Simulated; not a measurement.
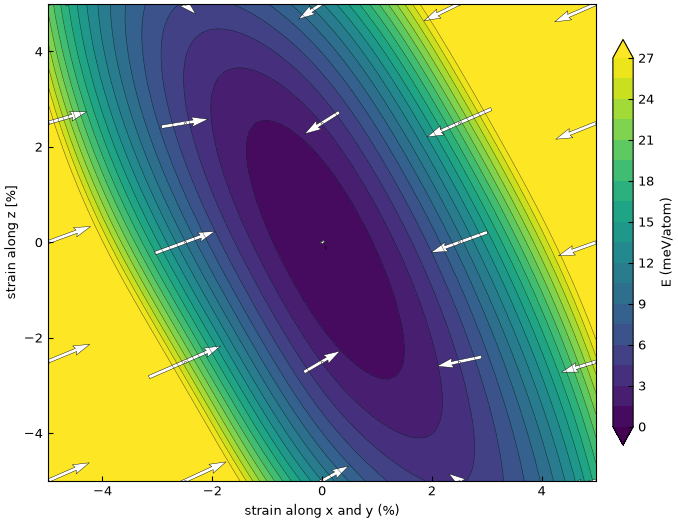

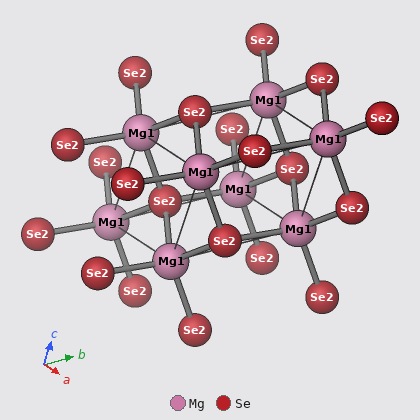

Energy landscape of MgSe (F-43m, No. 216; 2 atoms in the cell). 
- The cell is strained homogeneously, by one strain along x and y and another along z, with fractional coordinates fixed (x, y and z along the cube axes).
- First axis: strain along x and y. Second axis: strain along z.
- The grid has 5 × 5 points.
- Energies are in meV/atom, from the lowest grid point.
- The reference cell is the one listed in the database, not relaxed at this level.
- These are results of an electronic-structure code, DFT PBEsol, scalar-relativistic, plane waves, PAW, not measurements. Settings: cutoff 420 eV, k-mesh 8×8×8, gaussian smearing 0.05 eV, no spin polarisation.

In the figure: filled contours, dots at the grid points, arrows along the force (downhill), their lengths compressed, one colour for all values above the top of the scale. Between grid points the surface is interpolated. The second picture is the structure at the lowest point

Describe this landscape.

The lowest grid point is at strain along x and y = 0.0 %, strain along z = 0.0 %. It is the only kind of minimum in the scanned range. The highest grid point, strain along x and y = −5.0 %, strain along z = −5.0 %, lies 102 meV/atom above the lowest. Round the minimum the valley is strongly tilted: raising strain along x and y shifts the best value of strain along z downwards (coupling k₁₂/√(k₁₁k₂₂) about 0.8). The gap on the k-mesh is 2.5 eV at the lowest point and runs from 1.9 to 3.1 eV over the map.
